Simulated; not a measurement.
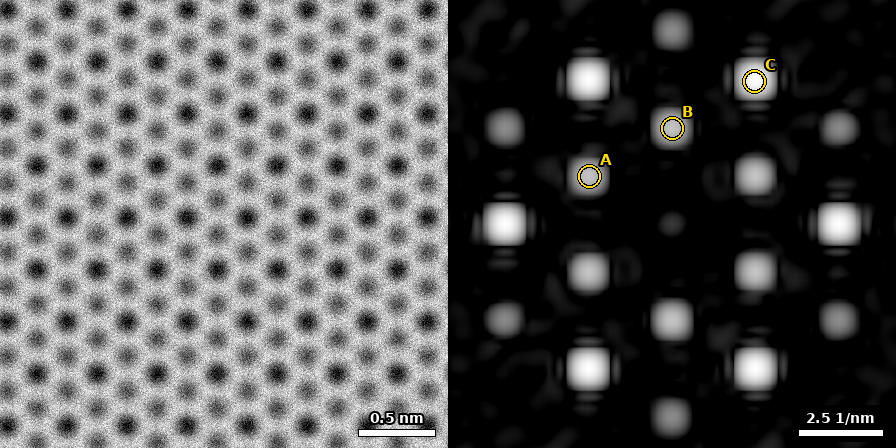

HRTEM-like image of ThCu₂P₂ (P-3m1, No. 164) along [001]. Simulated in the weak-phase-object approximation with neutral-atom potentials: 300 kV, Cs = 0.50 mm, defocus −376 Å (negative is underfocus), defocus spread 40 Å, aperture 0.61 1/Å. Shot noise was added. Structure: the end point of a relaxation at fixed volume with the program, DFT PBE, spin-orbit coupling, plane waves, PAW.

The right panel is the modulus of the image's Fourier transform on a logarithmic scale.

a = 4.022 Å, b = 4.022 Å, c = 6.486 Å, α = 90.00°, β = 90.00°, γ = 120.00°

Index the marked spots and give their plane spacings (the zone axis points at the viewer; indices equivalent by symmetry, or all signs reversed, are as good).

A: (0 -1 0), d = 3.48 Å; B: (-1 0 0), d = 3.48 Å; C: (-2 1 0), d = 2.01 Å. A and B enclose 60°, and every spot obeys the zone law hu + kv + lw = 0 for [001].

Cost: the PBE fixed-volume relaxation with spin-orbit coupling behind this (5 atoms in its input) took 30 s (wall time) on 8 threads (processor not recorded). The program was a development build.
